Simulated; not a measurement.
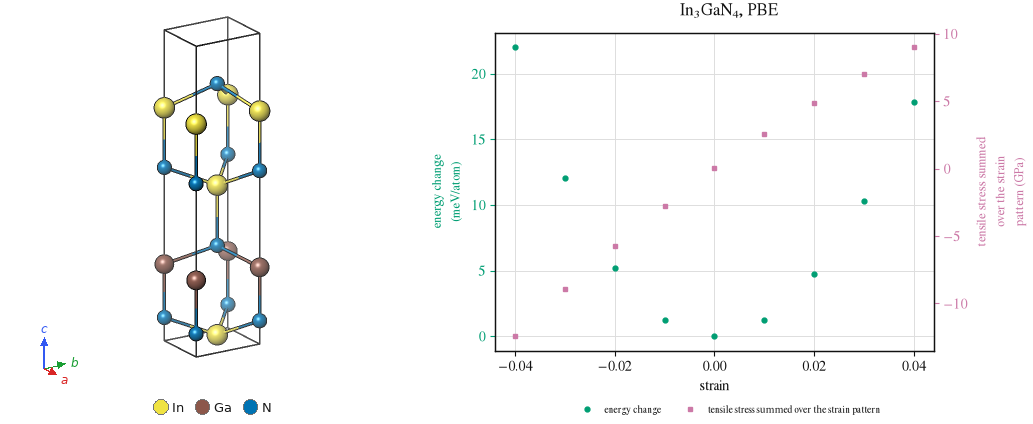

The figure shows the energy change and tensile stress summed over the strain pattern against strain for In₃GaN₄, space group P3m1 (No. 156). The cell is drawn beside the plot.

The given structure:
```
CELL_PARAMETERS angstrom
3.49063 0.00000 0.00000
-1.74531 3.02297 0.00000
0.00000 0.00000 11.36560
ATOMIC_POSITIONS crystal
In 0.00000 0.00000 0.74952
In 0.33333 0.66667 0.00877
In 0.33333 0.66667 0.49010
Ga 0.00000 0.00000 0.24660
N 0.00000 0.00000 0.07483
N 0.00000 0.00000 0.55777
N 0.33333 0.66667 0.29625
N 0.33333 0.66667 0.81697
```

Computed with an electronic-structure code: homogeneous strain of a crystal along one Voigt pattern with engineering shear, fractional coordinates fixed, by plane-wave density functional theory with PAW datasets, free energies less that of the undisturbed cell; scalar-relativistic. Level: PBE, no spin polarisation.

- wave cutoff: 420 eV
- k mesh: 12×12×4
- occupations: Gaussian
- smearing width: 0.15 eV
- k shift: (0, 0, 0) (mesh steps)
- start: relaxed
- strain pattern: (0, 1, 0, 0, 0, 0) (xx yy zz yz xz xy with engineering shear)

### Does the undistorted structure sit at the bottom of the curve?

Yes: the energy rises on both sides of the starting structure, which is therefore a minimum along this path.

### What does the tensile stress summed over the strain pattern do across the range?

It rises from −12.4 GPa at strain −0.04 to 9.0 GPa at 0.04, and changes sign near 0.00.

The computed values:

| strain | energy change (meV/atom) | tensile stress summed over the strain pattern (GPa) |
| --- | --- | --- |
| −0.04 | 22.03 | −12.4 |
| −0.03 | 12.05 | −8.9 |
| −0.02 | 5.21 | −5.7 |
| −0.01 | 1.26 | −2.7 |
| 0.00 | 0.00 | 0.0 |
| 0.01 | 1.20 | 2.5 |
| 0.02 | 4.70 | 4.9 |
| 0.03 | 10.29 | 7.0 |
| 0.04 | 17.81 | 9.0 |

Time and hardware: 9 of the runs behind this (PBE single point; inputs of 8 atoms) took 19 to 47 s of wall time each (median 36 s), on 2 threads of Intel Xeon Platinum 8259CL (Skylake/Cascade Lake). Launch command: `dft run input.yaml --threads 2 --pin off --max-ram 5120MiB --backend cpu --events-out ev --progress --plain --runs-dir out`. The hosts were shared with other jobs. The program was a development build.
